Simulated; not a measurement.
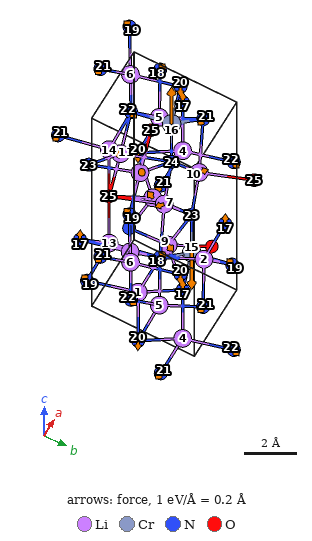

Starting geometry of a crystal of Li$_{14}$Cr$_{2}$N$_{8}$O (set up in P-3) with the computed forces as orange arrows. Style: ball-and-stick. Shown: the cell of the calculation (origin shifted), from a free direction.

Theory: DFT, PBE, plane-wave PAW, default files, scalar-relativistic. Settings: plane-wave cutoff 420 eV; k-point mesh 5 × 5 × 3; occupations fermi dirac; smearing width 0.02 eV; no spin polarisation; atoms relaxed in a fixed cell; force threshold 0.02 eV/Å; at most 60 steps.

**What follows when this structure is relaxed?**

It isn't relaxed: the largest force vector, on Cr atoms, is 8.29 eV/Å. The final displacements follow the starting forces only in part (cosine between the two patterns 0.57). The largest moves, 0.32 Å, are those of Li atoms. By element the largest moves are Li 0.32 Å, Cr 0.17 Å, N 0.10 Å. O stays in place. The cell stays as it was. Some distances before and after: Li–Li 1.987 → 2.443 Å, Li–O 2.384 → 2.081 Å, Li–Li 2.639 → 2.340 Å, Li–Li 2.691 → 2.423 Å. Among the angles between lasting bonds that change: N–Li–O 98.3° → 109.0°, N–Li–N 119.8° → 109.7°, N–Li–O 99.5° → 107.5°. The space group stays P-3 (No. 147). The energy falls by 143 meV per atom in 6 accepted moves (7 points after the start). The largest force component goes from 8.3 to 0.0067 eV/Å. 1 step only repeated the SCF at the same geometry. The run took 100 s on 1 thread of Intel(R) Xeon(R) Platinum 8488C (Sapphire Rapids) (shared host), peak memory 0.79 GiB.
